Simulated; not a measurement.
SiNi3: several calculations on one system

### Relaxation

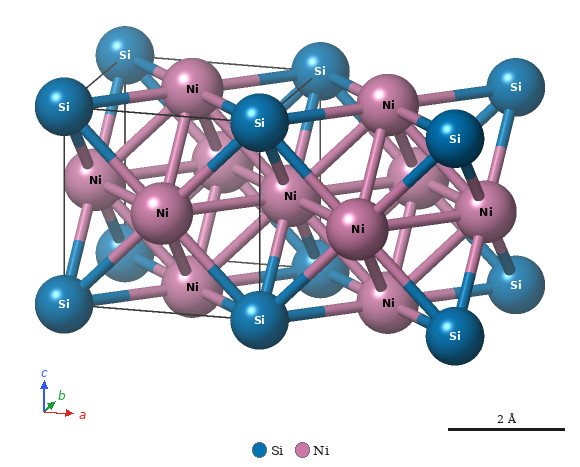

Solid SiNi3 (set up in Pm-3m) (coarse preliminary run), before the relaxation. A ball-and-stick model of the cell of the calculation, repeated 2 × 1 × 1 with one cell outlined, seen slightly off an axis.

All numbers below come from DFT PBEsol, scalar-relativistic, plane waves, PAW.

Input
```yaml
crystal:
  lattice:
    - [3.5511, 0.0, 0.0]
    - [0.0, 3.5511, 0.0]
    - [0.0, 0.0, 3.5511]
  atoms:
    - { symbol: Si, position: [0.0, 0.0, 0.0] }
    - { symbol: Ni, position: [0.0, 0.5, 0.5] }
    - { symbol: Ni, position: [0.5, 0.0, 0.5] }
    - { symbol: Ni, position: [0.5, 0.5, 0.0] }
basis:
  ecutwfc: 420
kpoints:
  mp_grid: { grid: [6, 6, 6] }
hamiltonian:
  xc: pbesol
scf:
  occupations: { method: gaussian, width: 0.1 }
output:
  forces: true
  stress: true
  eigenvalues: true
relax:
  adjacent_minimum: "off"
  f_tol: 0.05
  max_steps: 80
  cell: { stress_tol: 0.5 }
```

Launched with:
```bash
dft run input.yaml --threads 1 --pin off --max-ram 2560MiB --backend cpu --events-out ev --progress --plain --runs-dir out
```

Question: What does the optimiser find from here?

Answer: The energy falls by 0.172 eV per cell of the calculation in 3 accepted moves (4 points after the start). All forces vanish by symmetry, so only the cell relaxes. Pressure: −15.41 GPa at the start and −0.06 GPa at the end. The SCF was repeated once at an unchanged geometry on a basis and grid sized afresh for the cell, which shifted the energy by 1.2 meV per cell of the calculation at most. The atoms keep their places relative to the cell (all moves are under 0.005 Å). The drawn cell changes as follows: a = b = c 3.551 → 3.461 Å (−2.5 %); the volume changes by −7.4 %. Among the contacts that change: Si1–Ni2 2.511 → 2.448 Å, Ni2–Ni3 2.511 → 2.448 Å. The space group stays Pm-3m (No. 221).

After the run, drawn alike:

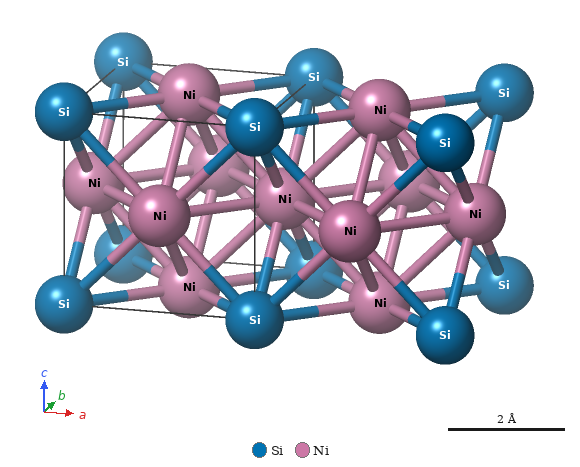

Limits of the set-up: an element that often carries a moment was run without spin polarisation.

### Scan

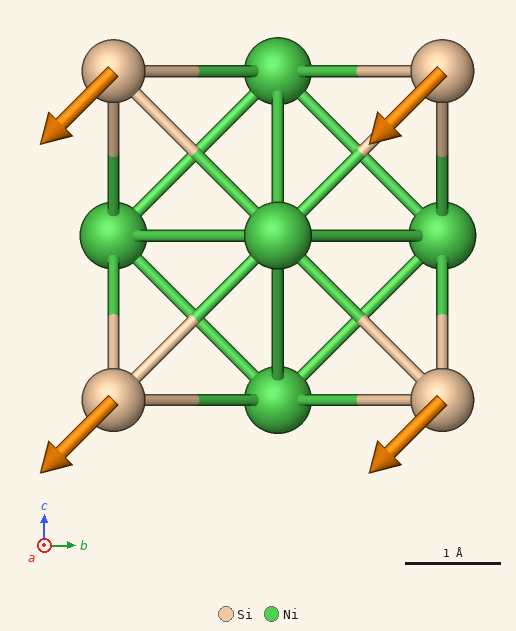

Crystalline SiNi$_{3}$ (Pm-3m): Si1 (one in each cell of 4 atoms) is moved towards the nearest copy of atom 2 (Ni) at 2.447 Å, all else fixed. The picture shows the reference cell. The orange arrows give the direction of positive displacement. Style: ball-and-stick. Shown: the cell of the calculation, repeated 3 × 1 × 1 with one cell outlined, along the a axis.

The calculation used DFT PBEsol, scalar-relativistic, plane waves, PAW. Settings: plane-wave cutoff 420 eV; k-point mesh 14 × 14 × 14; occupations gaussian; smearing width 0.15 eV; no spin polarisation. Energies (free energies at the smearing named) are counted from the relaxed crystal.

```
CELL_PARAMETERS angstrom
3.46125 0.00000 0.00000
0.00000 3.46125 0.00000
0.00000 0.00000 3.46125
ATOMIC_POSITIONS crystal
Si 0.00000 0.00000 0.00000
Ni 0.00000 0.50000 0.50000
Ni 0.50000 0.00000 0.50000
Ni 0.50000 0.50000 0.00000
```

Q: What energies does the calculation give (the displacement: −0.10, −0.06, 0.00, 0.04, 0.08 Å)?

A:
| displacement (Å) | E − E(ref) (meV/cell) |
| --- | --- |
| −0.10 | 30.5 |
| −0.06 | 10.9 |
| 0.00 | 0.0 |
| 0.04 | 4.8 |
| 0.08 | 19.4 |

The lowest computed point lies at the displacement 0.00 Å (0.0 meV/cell). The curvature at zero is about 6.1 eV/Å². At the highest point the shortest interatomic distance is 2.35 Å, against 2.45 Å in the reference. The distortion takes the space group from Pm-3m to Amm2.

Limits of the set-up: an element that often carries a moment was run without spin polarisation.

### Scan

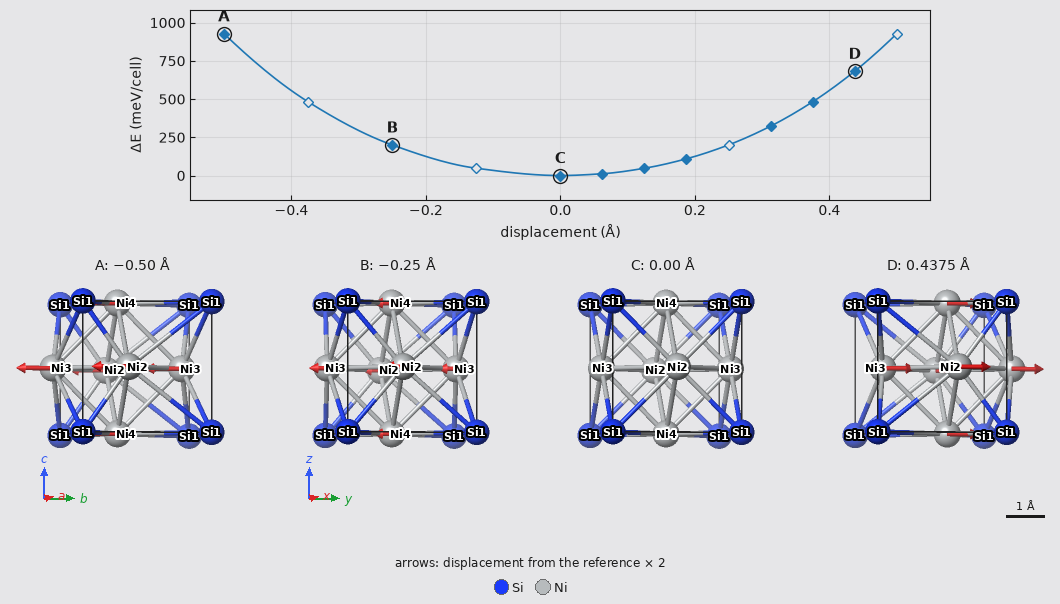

A scan of crystalline SiNi$_{3}$ (Pm-3m): the whole Ni sublattice is shifted rigidly, along Cartesian [0 1 0], all else fixed. The lettered frames are marked on the plot. Hollow markers are points alike by symmetry, not computed again. The picture is a ball-and-stick view of the cell of the calculation, seen from a free direction. Red arrows: displacements from the reference.

Level of theory: DFT PBEsol, scalar-relativistic, plane waves, PAW. (plane-wave cutoff 420 eV; k-point mesh 14 × 14 × 14; occupations gaussian; smearing width 0.15 eV; no spin polarisation). Energies (free energies at the smearing named) are counted from the relaxed crystal.

### Describe the profile.

Of the computed points the lowest is at the displacement 0.00 Å, 0 meV/cell. The curvature at zero is about 6.1 eV/Å² per cell. The well is symmetric. At the highest point the shortest interatomic distance is 2.12 Å, against 2.45 Å in the reference. The distortion takes the space group from Pm-3m to P4mm.

The computed points:

| displacement (Å) | ΔE (meV/cell) |
| --- | --- |
| −0.5000 | 927 |
| −0.3750 | 482 |
| −0.2500 | 200 |
| −0.1250 | 48 |
| 0.0000 | 0 |
| 0.0625 | 12 |
| 0.1250 | 48 |
| 0.1875 | 110 |
| 0.2500 | 200 |
| 0.3125 | 323 |
| 0.3750 | 482 |
| 0.4375 | 682 |
| 0.5000 | 927 |

Points that are alike by symmetry were computed once.

Limits of the set-up: an element that often carries a moment was run without spin polarisation.

Wall time of the runs with 4 atoms in the input, where recorded: PBEsol cell relaxation, 6.4 s on one thread of Intel Xeon 6975P-C (Granite Rapids); PBEsol single point (13 runs), 14 to 51 s each on one thread of Intel Xeon Platinum 8259CL (Skylake/Cascade Lake). Each time covers all that its run computed. The hosts were shared, and the program was a development build.
